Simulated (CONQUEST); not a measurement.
CdTe: geometry relaxation (part 1 of 2)

CdTe (P6₃mc, 8 atoms in the cell), computed with Kohn-Sham DFT of a periodic cell, PBEint, PseudoDojo NC PBEsol, no spin polarisation (CONQUEST 1.3).

The structure derives from a Materials Project entry. It belongs to a series of runs on one base structure; here: volume scaled by 1.15.

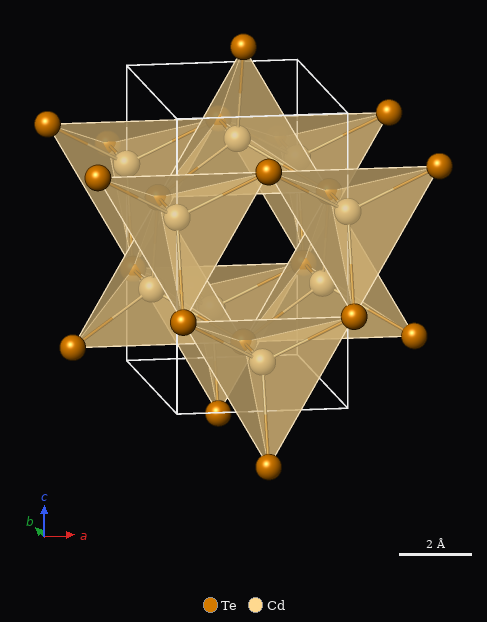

Figure 1. The input geometry (polyhedral view of the cell of the calculation, seen slightly off an axis; polyhedra are completed across the faces of the cell).

### Input file
```
IO.Title CdTe
IO.Coordinates coords.dat
IO.FractionalAtomicCoords F
IO.Iprint 2
IO.Iprint_init 1
General.NumberOfSpecies 2
General.PseudopotentialType hamann
General.FunctionalType -60062
General.DifferentFunctional T
AtomMove.TypeOfRun cg
Grid.GridCutoff 80
DM.SolutionMethod diagon
Diag.MPMesh T
Diag.GammaCentred T
Diag.MPMeshX 4
Diag.MPMeshY 2
Diag.MPMeshZ 2
Diag.kT 0.00367493
minE.SCTolerance 1e-6
SC.MaxIters 100
IO.AtomChargeOutput T
AtomMove.NumSteps 25
AtomMove.WriteExtXYZ T
AtomMove.OutputFreq 1
AtomMove.WriteXSF F
AtomMove.MaxForceTol 1e-3
AtomMove.OptCell T
AtomMove.OptCellMethod 1
AtomMove.StressTolerance 0.2
AtomMove.CGLineMin safe
%block ChemicalSpeciesLabel
1 127.600 Te
2 112.410 Cd
%endblock
```

Hardware: 1 thread of AMD EPYC (Zen 5), 16 GiB of memory available, shared host.

Run as:
```bash
Conquest
```

### Log
```
Simulation cell dimensions:     9.1732 a0 x    15.0516 a0 x    15.8884 a0

      Atomic coordinates (a0)
         Atom         X         Y         Z  Species
            1    0.0000   13.1647    5.2961        1
            2    4.5866   13.1647   13.2403        1
            3    0.0000    5.6389   10.5922        1
            4    4.5866    5.6389    2.6481        1
            5    0.0000    7.5313    5.2961        2
            6    4.5866    7.5313   13.2403        2
            7    0.0000    0.0055   10.5922        2
            8    4.5866    0.0055    2.6481        2

         Monkhorst-Pack mesh:   4 x   2 x   2 gamma-centred
        This calculation includes non-local pseudopotentials,
         with a maximum core radius of      6.86982683

    Job title: CdTe
    Job to be run: CG cell relaxation

    Ground state search:
      Support functions represented with PAO basis
      1:1 PAO to SF mapping
      Non-spin-polarised electrons
      Solving for the K matrix using diagonalisation
      Using Fermi-Dirac smearing

    Integration grid size:     40 x   64 x   64

    Integration grid spacing:  0.229 a0 x 0.235 a0 x 0.248 a0

    Number of species:  2
    --------------------------------------------------------
    |   #  mass (au)  Charge (e)  SF Rad (a0)  NSF  Label  |
    --------------------------------------------------------
    |   1    127.600      16.000        7.199   14  Te     |
    |   2    112.410      20.000        6.951   13  Cd     |
    --------------------------------------------------------
          SCF tolerance:                 0.00000100
          SCF iterations:               100

    LibXC version:  6. 2. 2
    Using the GGA functional PBE for hybrid interfaces
    Using the GGA functional PBE for hybrid interfaces

           radial cut-off to be used is taken to be max PAO cut-off radius for this species:    6.869827

           greatest ang. mom. for making density from PAOs:  2

           radial cut-off to be used is taken to be max PAO cut-off radius for this species:    6.684721

           greatest ang. mom. for making density from PAOs:  2
    Minimum blocs/proc is     2560. Maximum blocs/proc is     2560
    set_atom_dens: In set_atomic_density, electrons :     144.000000000000
 matrix_size & matrix_size_padH =          108         108

    Screened ion int: energy:    -893.948525970521 Ha

    cell_cg_run: starting relaxation with safemin line minimisation
    cell_cg_run: tolerance:   0.2000 GPa Maximum steps:   25
      PulayMixSC: Starting Pulay mixing, A_up =  0.500 A_dn =  0.500
      PulayMixSC: Spin non-polarised calculation.
          Harris-Foulkes Energy            :     -1119.507895307699755 Ha
          Free Energy (E-TS)               :     -1119.507963998916694 Ha
      PulayMixSC: Pulay iteration     1 residual:              0.74818E-03
          Harris-Foulkes Energy            :     -1119.460043126149685 Ha
          Free Energy (E-TS)               :     -1119.460727753352330 Ha
      PulayMixSC: Pulay iteration     2 residual:              0.22859E-03
          Harris-Foulkes Energy            :     -1119.458235661088793 Ha
          Free Energy (E-TS)               :     -1119.458897498656825 Ha
      PulayMixSC: Pulay iteration     3 residual:              0.94900E-04
          Harris-Foulkes Energy            :     -1119.458004691849055 Ha
          Free Energy (E-TS)               :     -1119.458696812859898 Ha
      PulayMixSC: Pulay iteration     4 residual:              0.16606E-04
          Harris-Foulkes Energy            :     -1119.458004061853899 Ha
          Free Energy (E-TS)               :     -1119.458693035834358 Ha
      PulayMixSC: Pulay iteration     5 residual:              0.65789E-06
      PulayMixSC: Reached SCF tolerance of  0.65789E-06 after      5 iterations
      | Number of electrons      =       144.000144
      | GS Energy as E-(1/2)TS   =     -1119.458348548844242 Ha
      | Free Energy as E-TS      =     -1119.458693035834358 Ha
      |* Harris-Foulkes energy   =     -1119.458004061853899 Ha
      |* DFT total energy        =     -1119.458004042754737 Ha

      force: Forces on atoms (Ha/a0)
      force:  Atom   X              Y              Z
      force:     1   0.0000000000   0.0004011474  -0.0008420289
      force:     2  -0.0000000000   0.0004011474  -0.0008420289
      force:     3  -0.0000000000   0.0004011474   0.0008420289
      force:     4  -0.0000000000   0.0004011474   0.0008420289
      force:     5   0.0000000000   0.0004891019  -0.0071181684
      force:     6  -0.0000000000   0.0004891019  -0.0071181684
      force:     7   0.0000000000   0.0004891019   0.0071181684
      force:     8  -0.0000000000   0.0004891019   0.0071181684

      force: Maximum force :        0.00711817(Ha/a0) on atom         7 in z direction
      force: Force Residual:        0.00508810 Ha/a0
      force: Total stress:          3.02715924     2.89323676     2.70472885 GPa
      force: Average pressure:     -2.87504161 GPa

      get_E_and_F: Change in energy during last step of electronic optimisation:  0.63000E-06

    GeomOpt - Iter:    0 MaxStr:   3.02715924 GPa H:   -1119.45800406 Ha dH:   0.00000000Ha

      safemin_cell: seeking bracketing triplet of points

      PulayMixSC: Starting Pulay mixing, A_up =  0.500 A_dn =  0.500
      PulayMixSC: Spin non-polarised calculation.
          Harris-Foulkes Energy            :     -1119.465226096258903 Ha
          Free Energy (E-TS)               :     -1119.465690817537961 Ha
      PulayMixSC: Pulay iteration     1 residual:              0.69136E-04
          Harris-Foulkes Energy            :     -1119.465010714426171 Ha
          Free Energy (E-TS)               :     -1119.465454194622680 Ha
      PulayMixSC: Pulay iteration     2 residual:              0.26510E-04
          Harris-Foulkes Energy            :     -1119.464974494426315 Ha
          Free Energy (E-TS)               :     -1119.465417560722472 Ha
      PulayMixSC: Pulay iteration     3 residual:              0.27688E-05
          Harris-Foulkes Energy            :     -1119.464975179874273 Ha
          Free Energy (E-TS)               :     -1119.465417710929614 Ha
      PulayMixSC: Pulay iteration     4 residual:              0.10786E-05
          Harris-Foulkes Energy            :     -1119.464974717785026 Ha
          Free Energy (E-TS)               :     -1119.465417324896862 Ha
      PulayMixSC: Pulay iteration     5 residual:              0.43584E-07
      PulayMixSC: Reached SCF tolerance of  0.43584E-07 after      5 iterations
      | Number of electrons      =       144.000109
      | GS Energy as E-(1/2)TS   =     -1119.465196021340944 Ha
      | Free Energy as E-TS      =     -1119.465417324896862 Ha
      |* Harris-Foulkes energy   =     -1119.464974717785026 Ha
      |* DFT total energy        =     -1119.464974717649966 Ha
      get_E_and_F: Change in energy during last step of electronic optimisation:  0.46209E-06
      PulayMixSC: Starting Pulay mixing, A_up =  0.500 A_dn =  0.500
      PulayMixSC: Spin non-polarised calculation.
          Harris-Foulkes Energy            :     -1119.467609704990082 Ha
          Free Energy (E-TS)               :     -1119.467962551421806 Ha
[... 50 further cycles ...]
      PulayMixSC: Pulay iteration     2 residual:              0.12825E-05
          Harris-Foulkes Energy            :     -1119.471315132481777 Ha
          Free Energy (E-TS)               :     -1119.471459001660605 Ha
      PulayMixSC: Pulay iteration     3 residual:              0.37069E-06
      PulayMixSC: Reached SCF tolerance of  0.37069E-06 after      3 iterations
      | Number of electrons      =       144.000091
      | GS Energy as E-(1/2)TS   =     -1119.471387067071191 Ha
      | Free Energy as E-TS      =     -1119.471459001660605 Ha
      |* Harris-Foulkes energy   =     -1119.471315132481777 Ha
      |* DFT total energy        =     -1119.471315114491972 Ha
      get_E_and_F: Change in energy during last step of electronic optimisation:  0.62624E-06
      PulayMixSC: Starting Pulay mixing, A_up =  0.500 A_dn =  0.500
      PulayMixSC: Spin non-polarised calculation.
          Harris-Foulkes Energy            :     -1119.471316094671693 Ha
          Free Energy (E-TS)               :     -1119.471460177113158 Ha
      PulayMixSC: Pulay iteration     1 residual:              0.68946E-06
      PulayMixSC: reached SCF residual of  0.68946E-06 after      1 iterations
      | Number of electrons      =       144.000000
      | GS Energy as E-(1/2)TS   =     -1119.471388135892312 Ha
      | Free Energy as E-TS      =     -1119.471460177113158 Ha
      |* Harris-Foulkes energy   =     -1119.471316094671693 Ha
      |* DFT total energy        =     -1119.471315991800111 Ha
      get_E_and_F: Change in energy during last step of electronic optimisation: -0.96219E-06
      PulayMixSC: Starting Pulay mixing, A_up =  0.500 A_dn =  0.500
      PulayMixSC: Spin non-polarised calculation.
          Harris-Foulkes Energy            :     -1119.471316378914935 Ha
          Free Energy (E-TS)               :     -1119.471460783648581 Ha
      PulayMixSC: Pulay iteration     1 residual:              0.11792E-05
          Harris-Foulkes Energy            :     -1119.471316096556393 Ha
          Free Energy (E-TS)               :     -1119.471460501856200 Ha
      PulayMixSC: Pulay iteration     2 residual:              0.68225E-06
      PulayMixSC: Reached SCF tolerance of  0.68225E-06 after      2 iterations
      | Number of electrons      =       144.000068
      | GS Energy as E-(1/2)TS   =     -1119.471388299206183 Ha
      | Free Energy as E-TS      =     -1119.471460501856200 Ha
      |* Harris-Foulkes energy   =     -1119.471316096556393 Ha
      |* DFT total energy        =     -1119.471315858271737 Ha
      get_E_and_F: Change in energy during last step of electronic optimisation:  0.28236E-06
      PulayMixSC: Starting Pulay mixing, A_up =  0.500 A_dn =  0.500
      PulayMixSC: Spin non-polarised calculation.
          Harris-Foulkes Energy            :     -1119.471316148137703 Ha
          Free Energy (E-TS)               :     -1119.471461038719781 Ha
      PulayMixSC: Pulay iteration     1 residual:              0.19407E-05
          Harris-Foulkes Energy            :     -1119.471315554111698 Ha
          Free Energy (E-TS)               :     -1119.471460446451829 Ha
      PulayMixSC: Pulay iteration     2 residual:              0.11094E-05
          Harris-Foulkes Energy            :     -1119.471315569517856 Ha
          Free Energy (E-TS)               :     -1119.471460456110890 Ha
      PulayMixSC: Pulay iteration     3 residual:              0.40845E-06
      PulayMixSC: Reached SCF tolerance of  0.40845E-06 after      3 iterations
      | Number of electrons      =       144.000094
      | GS Energy as E-(1/2)TS   =     -1119.471388012814259 Ha
      | Free Energy as E-TS      =     -1119.471460456110890 Ha
      |* Harris-Foulkes energy   =     -1119.471315569517856 Ha
      |* DFT total energy        =     -1119.471315539203033 Ha
      get_E_and_F: Change in energy during last step of electronic optimisation: -0.15406E-07

      safemin_cell: Interpolating minimum

      PulayMixSC: Starting Pulay mixing, A_up =  0.500 A_dn =  0.500
      PulayMixSC: Spin non-polarised calculation.
          Harris-Foulkes Energy            :     -1119.471316533831441 Ha
          Free Energy (E-TS)               :     -1119.471460768020506 Ha
      PulayMixSC: Pulay iteration     1 residual:              0.19954E-05
          Harris-Foulkes Energy            :     -1119.471316391110804 Ha
          Free Energy (E-TS)               :     -1119.471460622594805 Ha
      PulayMixSC: Pulay iteration     2 residual:              0.87122E-06
      PulayMixSC: Reached SCF tolerance of  0.87122E-06 after      2 iterations
      | Number of electrons      =       144.000069
      | GS Energy as E-(1/2)TS   =     -1119.471388506852918 Ha
      | Free Energy as E-TS      =     -1119.471460622594805 Ha
      |* Harris-Foulkes energy   =     -1119.471316391110804 Ha
      |* DFT total energy        =     -1119.471316297892145 Ha
```
